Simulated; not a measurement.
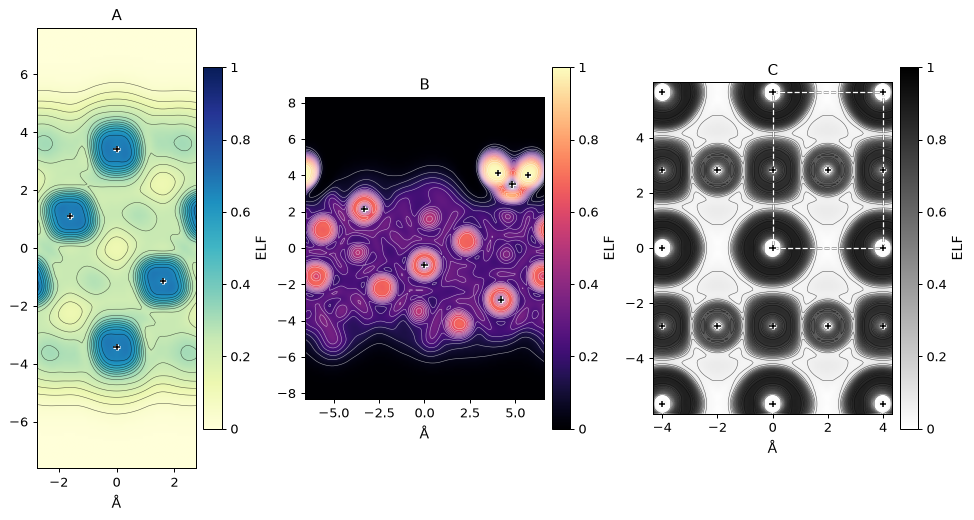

The ELF of 3 systems, each on a plane through atoms (crosses mark nuclei in the plane).

All numbers below come from an electronic-structure code, DFT PBE+D3(BJ), scalar-relativistic, plane waves, PAW.

System 1: Pt (slab), the (100) plane of the calculation cell, a cut from vacuum to vacuum. 

```
Pt
1.0
     4.81154    0.00000    0.00000
    -2.40577    4.16692    0.00000
     0.00000    0.00000   23.80455
Pt
12
Direct
  0.00000 0.33333 0.35707
  0.33333 0.00000 0.35707
  0.66667 0.66667 0.35707
  0.33333 0.33333 0.45236
  0.66667 0.00000 0.45236
  0.00000 0.66667 0.45236
  0.66667 0.33333 0.54730
  0.00000 0.00000 0.54730
  0.33333 0.66667 0.54730
  0.00000 0.33333 0.64397
  0.33333 0.00000 0.64397
  0.66667 0.66667 0.64397
```

System 2: BaTiO3, the (101̄) plane of the conventional cell. Space group Pm-3m; computed without spin polarisation.

```xyz
5
Lattice="3.9923 0.0000 0.0000 0.0000 3.9923 0.0000 0.0000 0.0000 3.9923" Properties=species:S:1:pos:R:3 pbc="T T T"
Ba    1.9961    1.9961    1.9961
Ti    0.0000    0.0000    0.0000
O     1.9961    0.0000    0.0000
O     0.0000    1.9961    0.0000
O     0.0000    0.0000    1.9961
```

System 3: H2Ru22N (slab), the (110) plane of the calculation cell, a cut from vacuum to vacuum. Relaxed with some atoms or directions held in place (force components of up to 1.6 eV/Å remain); computed without spin polarisation.

Question: Match each panel to its system.

Answer: Panel A is system 1, Pt: the plane holds Pt. Pt–Pt (2.78 Å): the ELF is about 0.25 at the midpoint: no localised pair shows between them. Panel B is system 3, H2Ru22N: the plane holds Ru, N and H. N–H (1.02 Å): the ELF climbs to about 1 towards the hydrogen, as it does in any bond to H: a covalent bond by its length. Panel C is system 2, BaTiO3: the plane holds Ba, Ti and O. Ti–O (2.00 Å): the ELF peaks at about 0.80 in the valence shell of O, 0.6 Å from its nucleus, and is about 0.20 at the midpoint (no shared electron pair shows on this line).

Wall time of the runs: PBE+D3(BJ) cell relaxation (5 atoms), 12 s on 2 threads; PBE+D3(BJ) relaxation (2 runs, 12 to 25 atoms), 74 s to 12 min each on 4 to 8 threads. They ran on various AMD EPYC and Arm Neoverse processors. Launch command of the longest: `dft run input.yaml --threads 8 --pin off --max-ram 22528MiB --backend cpu --events-out ev --progress --plain --runs-dir out`. Each time covers all that its run computed. The hosts were shared with other jobs. The program was a development build.
